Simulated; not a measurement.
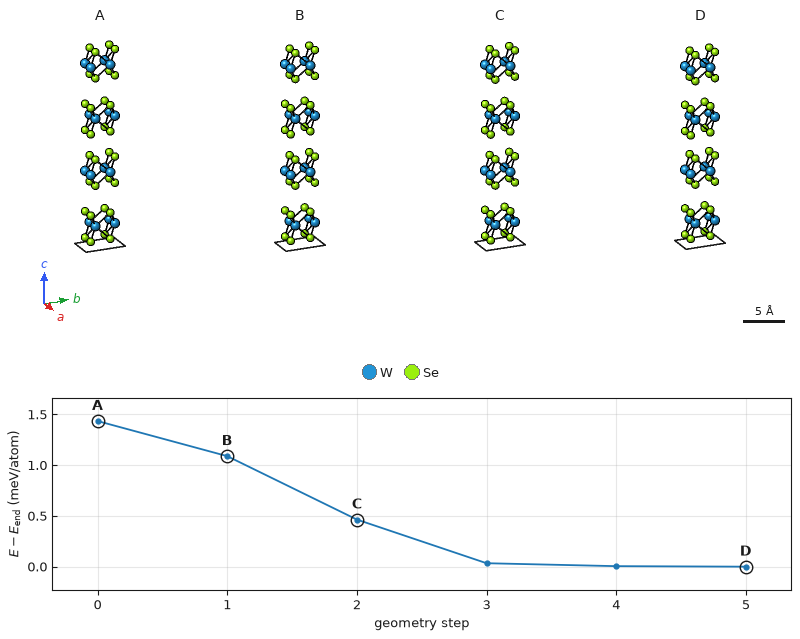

Frames of a relaxation of crystalline WSe2 (set up in P-3m1), marked on the history of the run. The picture is a ball-and-stick view of the 2 × 2 repeat of the cell, outlined in the plane, without the vacuum, seen slightly off an axis.

Case: the database's cell, atoms relaxed.

Theory: DFT PBEsol, scalar-relativistic, plane waves, PAW.

Input
```yaml
crystal:
  lattice:
    - [3.3178488582, 0.0, 0.0]
    - [-1.6589244291, 2.8733413971, 0.0]
    - [0.0, 0.0, 36.41830731]
  atoms:
    - { symbol: W, position: [0.66666667, 0.33333333, 0.90611047] }
    - { symbol: W, position: [0.66666667, 0.33333333, 0.280468] }
    - { symbol: W, position: [0.33333333, 0.66666667, 0.719532] }
    - { symbol: W, position: [0.33333333, 0.66666667, 0.09388953] }
    - { symbol: Se, position: [0.33333333, 0.66666667, 0.95178674] }
    - { symbol: Se, position: [0.33333333, 0.66666667, 0.32610682] }
    - { symbol: Se, position: [0.66666667, 0.33333333, 0.76520455] }
    - { symbol: Se, position: [0.66666667, 0.33333333, 0.1395502] }
    - { symbol: Se, position: [0.33333333, 0.66666667, 0.8604498] }
    - { symbol: Se, position: [0.33333333, 0.66666667, 0.23479545] }
    - { symbol: Se, position: [0.66666667, 0.33333333, 0.67389318] }
    - { symbol: Se, position: [0.66666667, 0.33333333, 0.04821326] }
basis:
  ecutwfc: 420
kpoints:
  mp_grid: { grid: [12, 12, 1] }
hamiltonian:
  xc: pbesol
scf:
  occupations: { method: gaussian, width: 0.02 }
output:
  forces: true
  stress: true
  eigenvalues: true
  write_density: true
  write_potential: true
  elf: true
  volumetric_format: npy
relax:
  adjacent_minimum: "off"
  f_tol: 0.01
  max_steps: 40
```

Command:
```bash
dft run input.yaml --threads 2 --pin off --max-ram 5120MiB --backend cpu --events-out ev --progress --plain --runs-dir out
```

### Describe the path.

The largest moves relative to the structure's centre, 0.37 Å, are those of Se6 and Se11. Se6 goes along the normal (−c). By element the largest moves are Se 0.37 Å, W 0.37 Å. The cell doesn't change. Near-neighbour distances that change, for instance: W1–Se5 2.537 → 2.532 Å. The space group stays P-3m1 (No. 164). Over 5 geometry steps the energy falls by 1.4 meV per atom. Largest force component: 0.13 eV/Å at the start, 0.0068 eV/Å at the end. From step 0 to 1: Se atoms move most (0.12 Å), energy −0.3 meV per atom. From step 1 to 2: Se atoms move most (0.07 Å), energy −0.6 meV per atom. From step 2 to 5: W and Se atoms move most (0.19 Å), energy −0.5 meV per atom.

Limits of the set-up: without a dispersion correction the spacing of layers or molecules that only dispersion holds together is unreliable.

The PBEsol relaxation behind this (12 atoms in its input) took 2.6 min of wall time on 2 threads of virtual AMD Turin (Zen 5), with a peak memory of 1.1 GiB. The host was shared, so the time is rough. The program was a development build.
